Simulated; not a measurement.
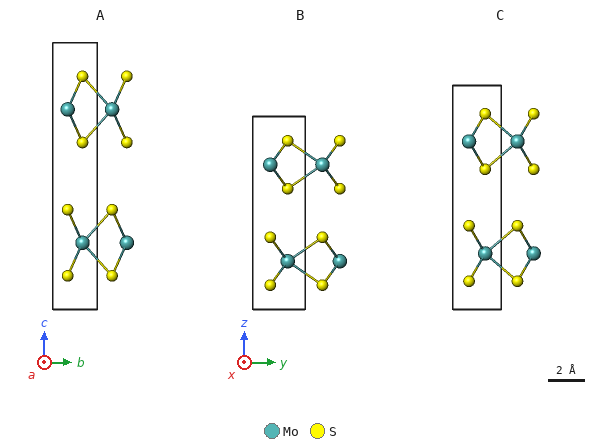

A scan of solid MoS$_{2}$ (P6_3/mmc): the ratio of the cell's length along z to its lengths across, counted as 1 for the reference, is changed at fixed volume (a c/a path), with the atoms kept at their fractional coordinates. x, y and z are the Cartesian axes of the input. A ball-and-stick model of the cell of the calculation, repeated 2 × 2 × 1 with one cell outlined, seen along the a axis.

All numbers below come from DFT PBEsol, scalar-relativistic, plane waves, PAW. (plane-wave cutoff 420 eV; k-point mesh 12 × 12 × 4; occupations gaussian; smearing width 0.05 eV; no spin polarisation). Energies (free energies at the smearing named) are counted from the relaxed crystal.

Rank the frames from lowest to highest energy.

Answer. Lowest first: C (the relative ratio 1.00, 0 meV/atom), B (the relative ratio 0.80, 292 meV/atom), A (the relative ratio 1.30, 477 meV/atom). Over the whole scan: of the computed points the lowest is at the relative ratio 1.00, 0 meV/atom. At the ends of the scan the energy is 292 meV/atom (0.80) and 477 meV/atom (1.30). The distortion keeps the space group P6_3/mmc. At the relative ratio 1.30 the cell of the drawing goes a 3.141 → 2.878 Å, b 3.141 → 2.878 Å, c 12.579 → 14.983 Å. The band gap on the mesh, 0.98 eV in the reference, closes at 0.80, 0.85.

Timing: 9 of the runs behind this (PBEsol single point; inputs of 6 atoms) took 6.4 to 12 s of wall time each (median 7.1 s), on one thread of Intel Xeon Platinum 8488C (Sapphire Rapids). Launch command: `dft run input.yaml --threads 1 --pin off --max-ram 2560MiB --backend cpu --events-out ev --progress --plain --runs-dir out`. The hosts were shared with other jobs. The program was a development build.
